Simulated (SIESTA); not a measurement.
System: TiTe₂ (space group P-3m1).

Method: DFT in numerical atomic orbitals with pseudopotentials, no spin polarisation; energies at scaled volumes of the given cell, shape and fractions fixed, counted from the fit's minimum, third-order Birch-Murnaghan fit (SIESTA 5.4.2). All runs: no spin polarisation.

```tsv
setting	value
k mesh	8×8×4
occupations	Fermi–Dirac
smearing width	0.05 eV
potentials	PseudoDojo 0.4 standard, converted to PSML, two zetas on semicore shells
```

Describe the result: the pressure against volume, with one curve for each functional. The cases: PBEsol; LDA.

The fitted equilibrium volumes, smallest first, are LDA 25.564, PBEsol 26.266 Å³/atom. The fitted bulk moduli, smallest first, are PBEsol 71.8, LDA 76.3 GPa. For PBEsol, the pressure falls from 3.36 GPa at volume 25.15 Å³/atom to −4.60 GPa at 28.37 Å³/atom, and changes sign near 26.24 Å³/atom. For LDA, the pressure falls from 1.28 GPa at volume 25.15 Å³/atom to −6.29 GPa at 28.37 Å³/atom, and changes sign near 25.57 Å³/atom.

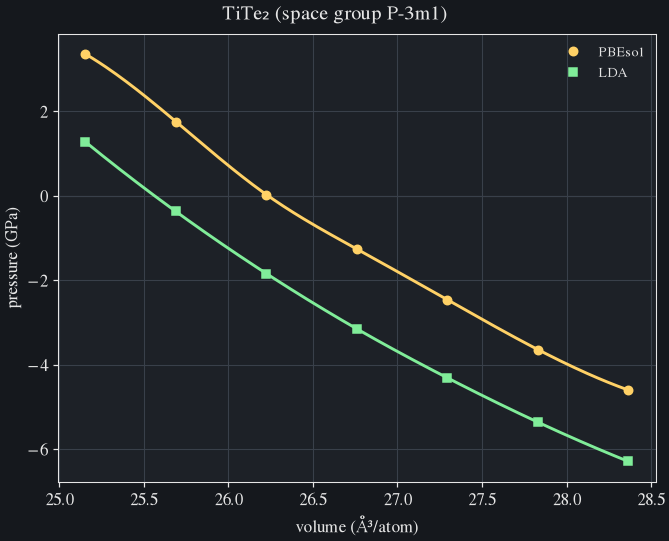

Note: mulliken charges mean little with such far-reaching orbitals; the atomic fractions, and in a volume scan the shape, are frozen while scaling, which makes layered, chain and framework solids too stiff.

Wall-clock times with 3 atoms in the input: PBEsol single point (7 runs), 58 to 71 s each; LDA single point (7 runs), 61 to 70 s each; PBEsol equation of state, 7.4 min; LDA equation of state, 7.6 min. They ran on one thread of Arm Neoverse V2 or Intel Xeon 6975P-C (Granite Rapids). Each time covers all that its run computed. The hosts were shared with other jobs.
